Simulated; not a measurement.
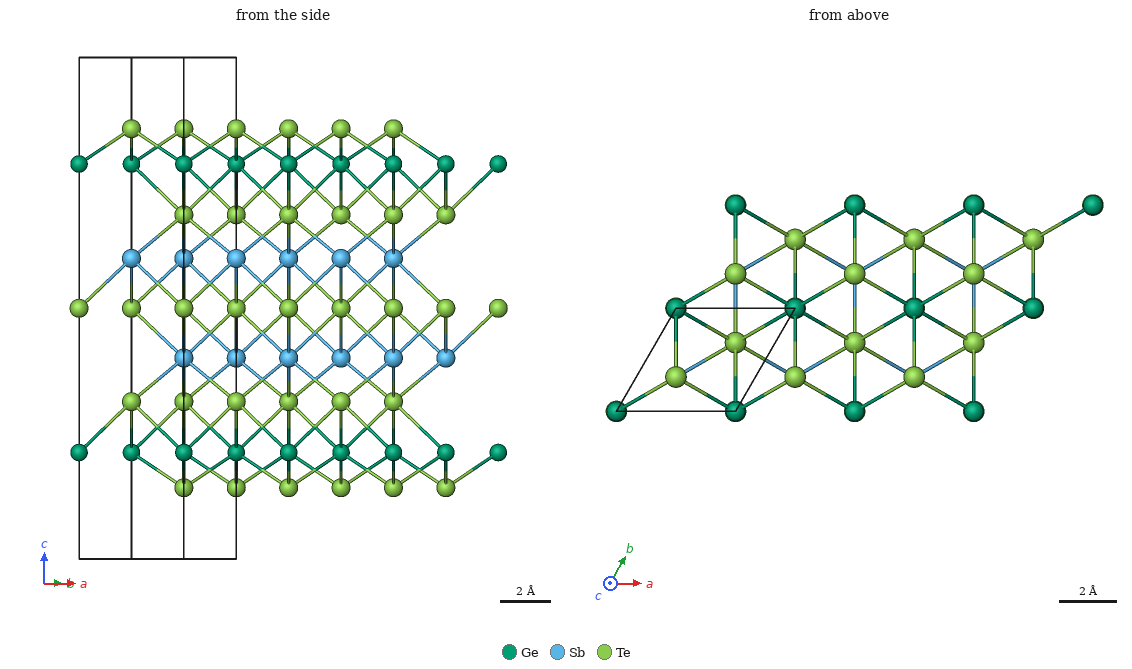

A ball-and-stick picture of a periodic slab, seen from the side and from above. The surface normal points up in side views; the box is the simulation cell. 3×2 cells are drawn in the plane, with atoms at the edges repeated.

The cell holds 2 Ge, 2 Sb, 5 Te.

> Are the two faces alike, and what ends them?

The top face ends in Te, the bottom face in Te. The two faces are alike.

> Estimate the thickness.

About 14 Å from the lowest to the highest atom, with about 6 Å of vacuum to the next image.

> Go down through the slab and list the planes.

Nine planes: Te / Ge / Te / Sb / Te / Sb / Te / Ge / Te.

It goes back to a structure listed in the Materials Project. The crystal was then opened or pressed together across a cut. It went into a calculation with the program.

Time and hardware: the PBEsol single point behind this (9 atoms in its input) needed 28 s on 2 threads of Intel Xeon Platinum 8375C (Ice Lake), with a peak memory of 1.2 GiB. The host was shared, so the time is rough. The program was a development build.
